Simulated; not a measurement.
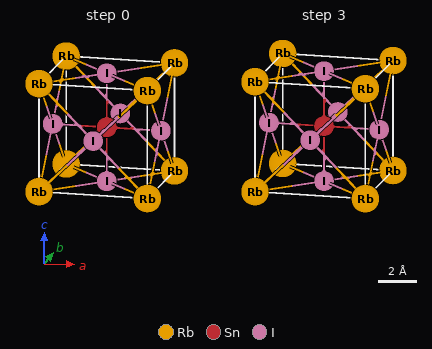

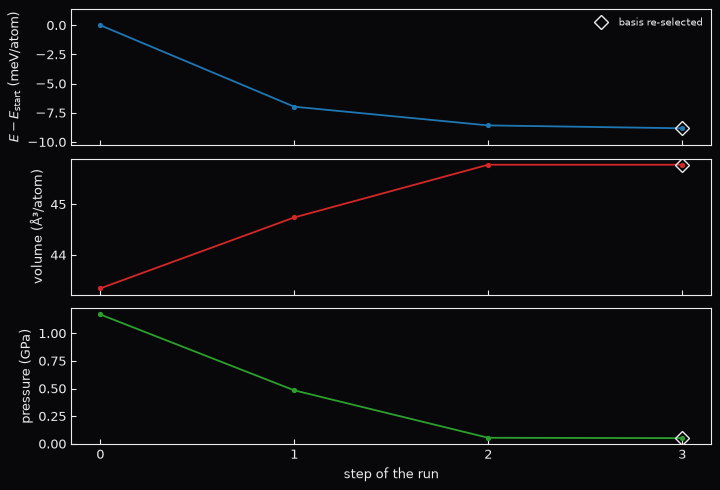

First and last geometry of a relaxation of crystalline RbSnI₃ (a generated structure, set up in Pm-3m), with the history of the run. The picture is a ball-and-stick view of the cell of the calculation, seen slightly off an axis.

Case: Cs → Rb on all its sites, cell and atoms relaxed.

Computed with DFT PBEsol, scalar-relativistic, plane waves, PAW. Settings: plane-wave cutoff 420 eV; k-point mesh 6 × 6 × 6; occupations gaussian; smearing width 0.1 eV; no spin polarisation; cell and atoms relaxed; force threshold 0.01 eV/Å; at most 60 steps.

Q: Did the run converge, and what did it change?

A: It converged. Over 2 accepted moves (3 points after the start) the energy falls by 8.8 meV per atom. All forces vanish by symmetry, so only the cell relaxes. The pressure goes from 1.17 to 0.05 GPa. The SCF was repeated once at an unchanged geometry on a basis and grid sized afresh for the cell, which shifted the energy by 0.2 meV per atom at most. The atoms keep their places relative to the cell (all moves are under 0.005 Å). The drawn cell changes as follows: a = b = c 6.006 → 6.117 Å (+1.8 %); the volume changes by +5.6 %. Among the contacts that change: I–Rb 4.247 → 4.325 Å, I–Sn 3.003 → 3.059 Å. The space group stays Pm-3m (No. 221). Cost: 66 s on 1 thread of Arm Neoverse V1, with other jobs on the host, peak memory 0.53 GiB.
